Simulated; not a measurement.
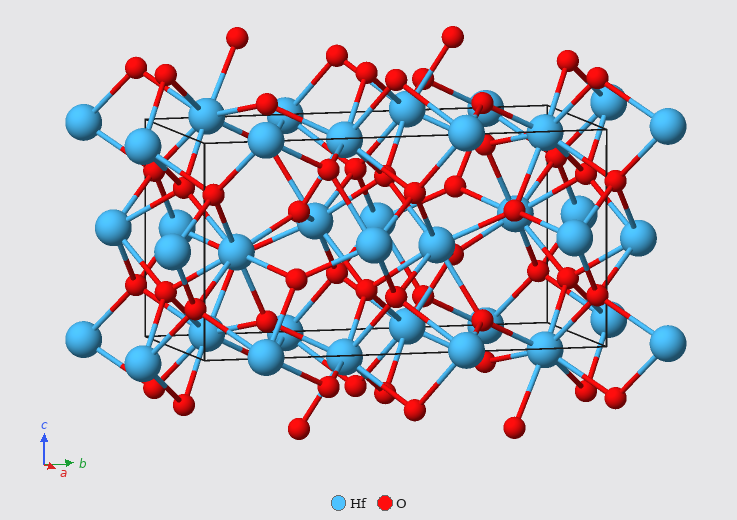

A ball-and-stick picture of a crystal structure, seen slightly off an axis. Lines trace the edges of the conventional unit cell. Outside the box, the atoms bonded to those within are drawn.

The box has a = 5.06 Å, b = 10.01 Å, c = 5.23 Å, α = 90.00°, β = 90.00°, γ = 90.00°.

Counted as bonded: Hf–O up to 2.64 Å (cut-off distances).

The composition is HfO₂.

Which atoms are bonded to Hf?

Answer. Seven O at about 2.0 to 2.2 Å. Some metal-metal contacts may not be counted.

How far does the bonding extend?

Answer. The bonds build a three-dimensional framework.

It goes back to a structure as deposited in the Crystallography Open Database. Earlier steps of the study, as a rule a relaxation of our own, may have changed the cell and positions, so they can lie some per cent off the listed ones. It was run through an electronic-structure code as a DFT input.

Timing: the r2SCAN single point behind this (24 atoms in its input) needed 7.4 min of wall time on 4 threads of Intel Xeon Platinum 8488C (Sapphire Rapids), with a peak memory of 5.8 GiB. The host was shared, so the time is rough. The program was a development build.
